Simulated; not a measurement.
**Single-point calculation, with input and output: HfO₂**

HfO₂ (P1, 12 atoms in the cell), computed with DFT r2SCAN, scalar-relativistic, plane waves, PAW, no spin polarisation.

The structure derives from a Materials Project entry. It belongs to a series of runs on one base structure; here: the crystal above the cut slid by 0.3333 of the vector 1 a1 + -1 a2 (5.058 Å). Figures and captions count atoms from 1; the log counts them from 0 in places.

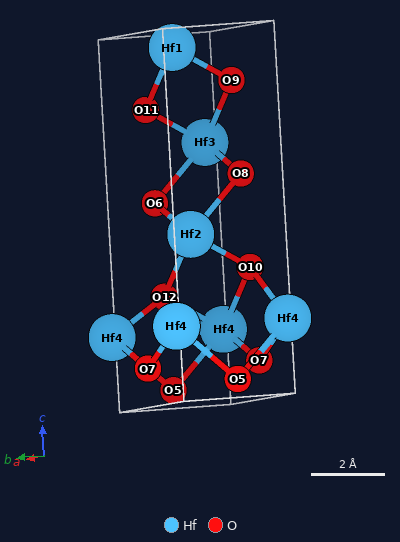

Figure 1. The input geometry (ball-and-stick view of the cell of the calculation, seen at an oblique angle; atoms are numbered from 1 in the order of the input). An atom can appear more than once, as a periodic image.

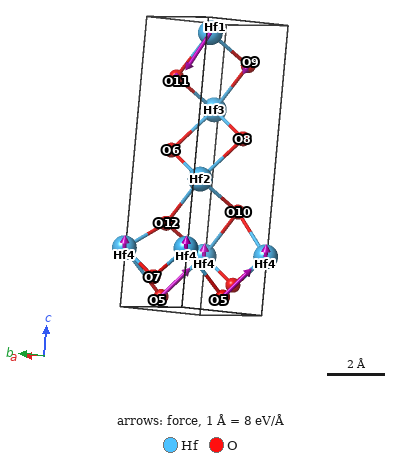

Figure 2. Forces on the atoms as pink arrows (ball-and-stick view of the cell of the calculation, seen at an oblique angle; atoms are numbered from 1 in the order of the input); the smallest are left out. The largest act on Hf1 (12.90 eV/Å); O5 (11.63 eV/Å). The geometry is not a stationary point of this energy.

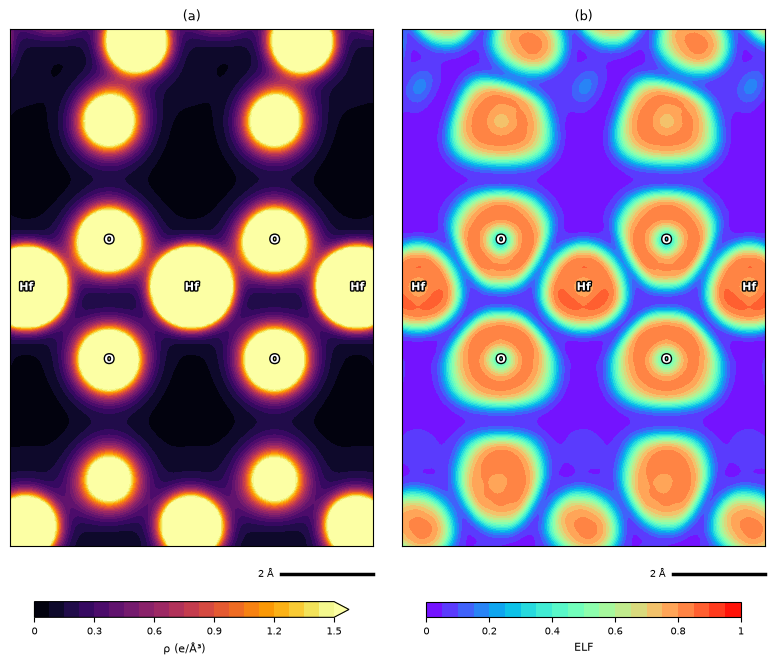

Figure 3. (a) valence electron density; (b) electron localisation function on the (100) plane of the conventional cell. The section cuts through Hf and O sites. Away from the nuclei the density in this plane falls to 0.03 e/Å³ at its lowest. The strong features right at Hf lie inside the PAW spheres (semicore, d or f shells) and say nothing about bonding. In a PAW calculation such maps are meaningful between the atoms, not at the nuclei.

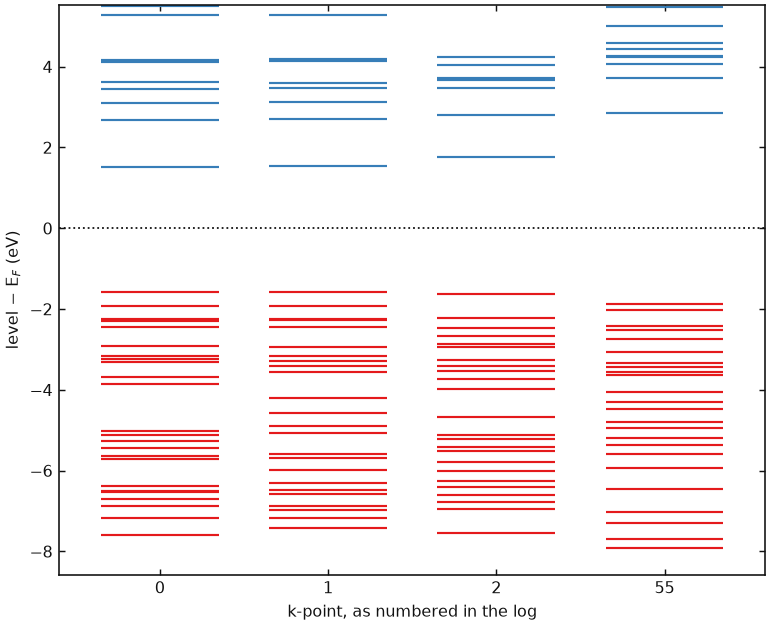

Figure 4. Kohn–Sham levels near the Fermi level (dotted) at the few k-points that the log prints; levels within 0.02 eV of each other stand side by side. Among these points the highest filled and lowest empty levels are 3.10 eV apart; the gap on the full mesh, 3.05 eV, has an edge at a point that isn't printed.

The input that produced these results follows, with the program's output.

**Input**
```yaml
crystal:
  lattice:
    - [-3.5768243314, 0.0, 0.0]
    - [0.0, -3.5768243314, 0.0]
    - [-1.1921555497, 1.1921555497, 10.4053479013]
  atoms:
    - { symbol: Hf, position: [0.183048365, 0.816951635, 0.95095] }
    - { symbol: Hf, position: [0.349698365, 0.650301635, 0.45095] }
    - { symbol: Hf, position: [0.766373365, 1.233626635, 0.70095] }
    - { symbol: Hf, position: [0.933023365, 1.066976635, 0.20095] }
    - { symbol: O, position: [0.9836577119, 0.5163422881, 0.0490317675] }
    - { symbol: O, position: [0.8170077119, 0.6829922881, 0.5490317675] }
    - { symbol: O, position: [0.4657140181, 0.0342859819, 0.1028682325] }
    - { symbol: O, position: [0.2990640181, 0.2009359819, 0.6028682325] }
    - { symbol: O, position: [0.2157390181, 1.2842609819, 0.8528682325] }
    - { symbol: O, position: [0.3823890181, 1.1176109819, 0.3528682325] }
    - { symbol: O, position: [-0.2663172881, 0.7663172881, 0.7990317675] }
    - { symbol: O, position: [-0.0996672881, 0.5996672881, 0.2990317675] }
basis:
  ecutwfc: 500
kpoints:
  mp_grid: { grid: [6, 6, 3] }
hamiltonian:
  xc: r2scan
scf:
  occupations: { method: gaussian, width: 0.05 }
output:
  forces: true
  stress: true
  eigenvalues: true
  write_density: true
  write_potential: true
  elf: true
  volumetric_format: npy
```

Launch command:
```bash
dft run input.yaml --threads 2 --pin off --max-ram 5120MiB --backend cpu --events-out ev --progress --plain --runs-dir out
```

**Output**
```
Engine: dft, x86_64-unknown-linux-gnu
Pseudopotentials: kind: paw
Pseudopotential: Hf, paw, valence charge 26, recommended cutoff 500 eV (meta_gga), Hf.paw
Pseudopotential: O, paw, valence charge 6, recommended cutoff 500 eV (meta_gga), O.paw
Functional definition: r2SCAN
  parameter k0 = 0.174
  parameter k1 = 0.065
  parameter a1 = 4.9479
  exchange = r2scan_x(k0 = k0, k1 = k1, a1 = a1)
  correlation = r2scan_c
Crystal: 12 atoms, lattice volume = 133.123 Å³
Basis set: ecut = 500 eV, 3407 PW (Γ), exchange–correlation on 108×108×320 points (64 copies of the dense FFT grid, shifted against one another)
Bands: 92, of which v1, the nominal top of the filled ones, is band 76 counted from 1 (75 counted from 0)
Symmetry: 1 space group operations
Space group: P1 (ITA 1), of the structure as read, at distance tolerance 5.1e-5 Å
k-points: 56 of 108 (time reversal used)
Non-local potential: Hf, projectors of the file, l = 0: 3, l = 1: 2, l = 2: 2, l = 3: 3
Non-local potential: O, projectors of the file, l = 0: 2, l = 1: 2, l = 2: 1
PAW form: soft (Blöchl's): semilocal exchange-correlation on the pseudo side does not see the compensation charge
PAW frozen core: Hf, regenerated for the run's functional (the file was generated under x = pbe(κ = 0.804, μ = 0.2195149727645171), c = pbe(β = 0.06672455060314922))
PAW frozen core: O, regenerated for the run's functional (the file was generated under x = pbe(κ = 0.804, μ = 0.2195149727645171), c = pbe(β = 0.06672455060314922))
PAW one-centre angular grid: Hf, 974 points (default); XC on 160 Gauss nodes
PAW one-centre angular grid: O, 302 points (default); XC on 160 Gauss nodes
Initial density: superposition of atomic densities (neutral atoms: chi_scale 0, normalization atom), corrected by the library's trained network
Initial wavefunctions: pseudopotential atomic-orbital guess
Functional: x = r2scan, c = r2scan; τ floored in thin density (d = 2e-4 eV/Å³)
SCF iter   1: F=—  HF=-67500.441459 eV  |F-HF|=—  |Δ(HF+E_count)|=         —  Δρ=1.30e-2  dr2=2.22e-1  dr2_τ=9.64e-1  ethr=1.77e-3  ⟨swp⟩=5.8  Hψ=16190  notcnv=0  defer=247
preconditioner: auto → Resta (q_TF=auto, 2.789 Å⁻¹)  ε∞=5.0  [insulator: Δε(μ)=3.312 eV  Ē_g=19.204 eV  σ=0.050 eV  W_gap=1.00  n_scr=54 (ndim 8)  ℏωp=38.6 eV  f_vac=0.067  D(μ)=0.00/eV (n_scr^D=0)  ε∞_Penn≈5.0]
SCF iter   2: F=—  HF=-67500.699906 eV  |F-HF|=—  |Δ(HF+E_count)|=   2.58e-1  Δρ=6.79e-3  dr2=5.34e-2  dr2_τ=6.49e-3  ethr=1.46e-4  ⟨swp⟩=2.0  Hψ=10586  notcnv=0  defer=502
SCF iter   3: F=—  HF=-67500.696133 eV  |F-HF|=—  |Δ(HF+E_count)|=   3.77e-3  Δρ=3.92e-3  dr2=1.07e-2  dr2_τ=1.84e-3  ethr=3.51e-5  ⟨swp⟩=2.0  Hψ=7555  notcnv=0  defer=502
SCF iter   4: F=—  HF=-67500.695987 eV  |F-HF|=—  |Δ(HF+E_count)|=   1.46e-4  Δρ=1.16e-3  dr2=1.46e-3  dr2_τ=2.40e-4  ethr=7.05e-6  ⟨swp⟩=2.0  Hψ=8682  notcnv=0  defer=502
SCF iter   5: F=—  HF=-67500.696086 eV  |F-HF|=—  |Δ(HF+E_count)|=   9.87e-5  Δρ=3.19e-4  dr2=1.08e-4  dr2_τ=1.11e-5  ethr=9.60e-7  ⟨swp⟩=2.0  Hψ=8906  notcnv=0  defer=502
SCF iter   6: F=—  HF=-67500.696127 eV  |F-HF|=—  |Δ(HF+E_count)|=   4.17e-5  Δρ=1.44e-4  dr2=2.51e-5  dr2_τ=4.41e-6  ethr=7.12e-8  ⟨swp⟩=2.0  Hψ=8738  notcnv=0  defer=502
SCF iter   7: F=—  HF=-67500.696119 eV  |F-HF|=—  |Δ(HF+E_count)|=   8.46e-6  Δρ=3.97e-5  dr2=1.92e-6  dr2_τ=2.36e-7  ethr=1.65e-8  ⟨swp⟩=2.0  Hψ=8810  notcnv=0  defer=502
SCF iter   8: F=—  HF=-67500.696120 eV  |F-HF|=—  |Δ(HF+E_count)|=   5.41e-7  Δρ=2.11e-5  dr2=5.63e-7  dr2_τ=6.26e-8  ethr=1.26e-9  ⟨swp⟩=2.0  Hψ=8906  notcnv=0  defer=502
SCF iter   9: F=-67500.696119 eV  HF=-67500.696120 eV  |F-HF|=3.41e-8  |Δ(HF+E_count)|=   1.67e-8  Δρ=7.69e-6  dr2=7.38e-8  dr2_τ=1.03e-8  ethr=6.58e-11  ⟨swp⟩=12.5  Hψ=40160  notcnv=0
SCF 1 converged in 9 iterations: F = -67500.696119 eV  dr2 = 7.38e-8
  greatest PAW one-centre occupation: 0.999 electrons in one spin orbital (limit 2), on the Hf atom at site 2 (counted from 0), in its partial waves of l = 3
SCF converged after 9 iterations
Free energy (F): -67500.696119 eV
Harris-Foulkes:  -67500.696120 eV  (|F-HF|=3.41e-8)
Internal energy: -67500.696119 eV  (E = F + TS)
E sigma→0 (E₀):  -67500.696119 eV
Fermi energy:    16.663445 eV
--- Per-component energies (eV) ---
  E_band       = 28.762061
  E_kinetic    = 3115.835996
  E_local      = -23851.331354  (includes V_loc(G=0)·N_el)
  E_nonlocal   = -4605.903769
  E_hartree    = 10947.631828
  E_xc         = -1727.164021
  E_vxc        = -2026.221337  (∫ρ·V_xc dr)
  E_paw        = -29091.060681  (= ΣΔE_a)
  E_vpaw       = 5389.970061  (= ΣTr[D̂ρ^β])
  E_aug_tail   = 0.008249  (compensation charges beyond the density's cutoff)
  E_vtau       = 111.129979  (kinetic-family band-sum trace: ∫τ·v_τ [+ j·A + Jᵃ·Aᵃ] dr)
  E_ewald      = -22289.742928
  E_core_change = 1.030560  (= ΣΔE_core)
  E_smearing   = -0.000000  (= −TS)
  E_closure    = -0.000000  (closes the sum)
  Σ components = -67500.696119   (vs F -67500.696119, Δ=0.00e0)
--- Forces (eV/Å), atoms counted from 1 ---
  atom   1  Hf    -4.70911723    -4.37157518   -11.18328724
  atom   2  Hf     0.00437262    -0.00402533     0.29887532
  atom   3  Hf     0.11219517    -0.01864221     0.58261988
  atom   4  Hf     0.85301718    -0.72926044     3.68141211
  atom   5  O      4.69106796     6.11050874     8.71204263
  atom   6  O     -0.00460897     0.00022027    -0.03967324
  atom   7  O     -0.09695637     0.20402408    -0.00593354
  atom   8  O     -0.04284828     0.01008942    -0.34438478
  atom   9  O     -0.83061128    -1.08005587    -2.57259760
  atom  10  O      0.01699214    -0.01940758    -0.26100109
  atom  11  O      0.04263061    -0.02317481     1.31402655
  atom  12  O     -0.03607791    -0.07862802    -0.18193972
  max |Σ_I F_I| component: 1.59e-4 eV/Å
--- Stress (GPa, compression-positive) ---
        3.996533       3.507608       8.971227
        3.507608      13.866633       6.545674
        8.971227       6.545672      20.051253
  P = ⅓ Tr σ = 12.6381 GPa (126.381 kbar)
--- Band table (eV; the first three rows and the last of 56) ---
  k-point 0: bands = ["-47.7036", "-47.4476", "-47.2398", "-46.7494", "-16.3469", "-15.6969", "-15.6486", "-15.6268", "-15.5254", "-15.3981", "-15.3936", "-15.3563", "-15.2192", "-15.1574", "-14.9018", "-14.8486", "-4.5785", "-3.7077", "-3.6852", "-3.0399", "-2.8320", "-2.7160", "-2.3634", "-1.5513", "3.9243", "3.9360", "3.9397", "3.9813", "3.9982", "4.0042", "4.0353", "4.1958", "4.1959", "4.2147", "4.2316", "4.2324", "4.2324", "4.2902", "4.4022", "4.4043", "4.4227", "4.4331", "4.4413", "4.4478", "4.5093", "4.9354", "4.9393", "5.0017", "5.0167", "5.0581", "5.1066", "5.1465", "9.0762", "9.4986", "9.7902", "9.9526", "10.1355", "10.1583", "10.2738", "10.9443", "11.0346", "11.2190", "11.3869", "11.5355", "11.6523", "12.8116", "12.9863", "13.3627", "13.4188", "13.5112", "13.7513", "14.2242", "14.3737", "14.4043", "14.7483", "15.0898", "18.1860", "19.3418", "19.7671", "20.1121", "20.2943", "20.7695", "20.8374", "21.9511", "22.1753", "23.0053", "23.1542", "23.3279", "23.8948", "24.0158", "24.1001", "24.2528"]
  k-point 1: bands = ["-47.7036", "-47.4476", "-47.2398", "-46.7494", "-16.3456", "-15.7178", "-15.6488", "-15.6173", "-15.5092", "-15.3979", "-15.3936", "-15.3600", "-15.2191", "-15.1575", "-14.9018", "-14.8512", "-4.4742", "-4.1203", "-3.2730", "-3.0523", "-2.9133", "-2.6425", "-2.4605", "-1.5385", "3.9242", "3.9360", "3.9396", "3.9813", "3.9982", "4.0042", "4.0353", "4.1958", "4.1959", "4.2146", "4.2316", "4.2324", "4.2324", "4.2900", "4.4022", "4.4043", "4.4224", "4.4331", "4.4413", "4.4478", "4.5097", "4.9354", "4.9393", "5.0017", "5.0166", "5.0582", "5.1066", "5.1475", "9.2528", "9.5008", "9.6869", "9.7868", "10.0805", "10.1911", "10.3600", "10.6875", "10.9844", "11.0681", "11.5893", "11.7712", "12.0920", "12.4632", "13.1045", "13.2587", "13.3713", "13.5110", "13.7114", "14.2243", "14.3816", "14.4062", "14.7364", "15.0839", "18.1972", "19.3619", "19.7904", "20.1467", "20.2614", "20.7988", "20.8441", "21.9374", "22.3231", "22.6471", "23.0151", "23.4899", "23.8720", "24.0108", "24.1839", "24.4282"]
  k-point 2: bands = ["-47.7023", "-47.4462", "-47.2385", "-46.7479", "-16.3267", "-15.7698", "-15.6516", "-15.6180", "-15.5636", "-15.4759", "-15.3945", "-15.3564", "-15.2780", "-15.1548", "-14.9254", "-14.8594", "-4.3346", "-3.6394", "-3.5244", "-2.9658", "-2.8160", "-2.6862", "-2.4188", "-1.6418", "3.9232", "3.9303", "3.9454", "3.9786", "3.9962", "4.0029", "4.0269", "4.1928", "4.1972", "4.2167", "4.2265", "4.2280", "4.2364", "4.2788", "4.3977", "4.4063", "4.4189", "4.4323", "4.4381", "4.4507", "4.4952", "4.9350", "4.9396", "4.9974", "5.0193", "5.0596", "5.0988", "5.1226", "9.1110", "9.7012", "9.8742", "10.0579", "10.2487", "10.4095", "10.6612", "10.8645", "11.1505", "11.2367", "11.4458", "11.5387", "11.9828", "12.6761", "12.9334", "13.1411", "13.2599", "13.4064", "13.7112", "13.7945", "13.9926", "14.1839", "14.4387", "15.0404", "18.4213", "19.4724", "20.1438", "20.3239", "20.3805", "20.6955", "20.8990", "22.2177", "22.3786", "22.4715", "22.9528", "23.2346", "23.5189", "23.9114", "24.1179", "24.3131"]
  k-point 55: bands = ["-47.6926", "-47.4366", "-47.2289", "-46.7393", "-16.2437", "-15.9886", "-15.9027", "-15.7449", "-15.6940", "-15.6523", "-15.4991", "-15.4983", "-15.4252", "-15.2825", "-15.0571", "-14.8971", "-3.1016", "-2.9010", "-2.8236", "-2.7427", "-2.6039", "-2.5674", "-2.4806", "-1.7780", "3.9052", "3.9191", "3.9324", "3.9436", "3.9618", "4.0208", "4.0230", "4.1694", "4.1899", "4.2043", "4.2051", "4.2058", "4.2507", "4.2508", "4.3728", "4.4026", "4.4032", "4.4153", "4.4241", "4.4565", "4.4594", "4.9443", "4.9491", "4.9995", "5.0265", "5.0359", "5.0870", "5.1022", "8.7591", "8.9627", "9.3741", "9.6366", "10.2192", "10.7274", "11.0644", "11.2935", "11.4782", "11.7113", "11.8657", "12.1867", "12.3592", "12.6176", "13.0258", "13.1082", "13.2344", "13.3151", "13.6057", "13.9112", "14.1407", "14.2539", "14.6289", "14.7917", "19.5200", "20.3814", "20.7366", "20.8988", "20.9359", "21.1034", "21.2375", "21.6726", "22.1353", "22.2483", "22.3070", "22.4777", "22.5588", "22.6934", "23.1710", "23.2814"]
```

**Summary**

| quantity | value |
| --- | --- |
| outcome | converged |
| space group (tolerance 0.01 Å) | P1 (1) |
| electrons treated | 152 |
| free energy | −67500.6961 eV |
| Fermi energy | 16.663 eV |
| gap on the k-point mesh | 3.05 eV |
| pressure | 12.64 GPa |
| largest force (length of the vector) | 12.898 eV/Å |
| hardware | 2 threads of Oxide Virtual Turin-like (Zen 5), 32 GiB of memory available, shared host |
| wall time | 60 s (CPU time 2 min) |
| peak memory | 1.1 GiB |

Spin–orbit coupling is left out, which matters for Hf.
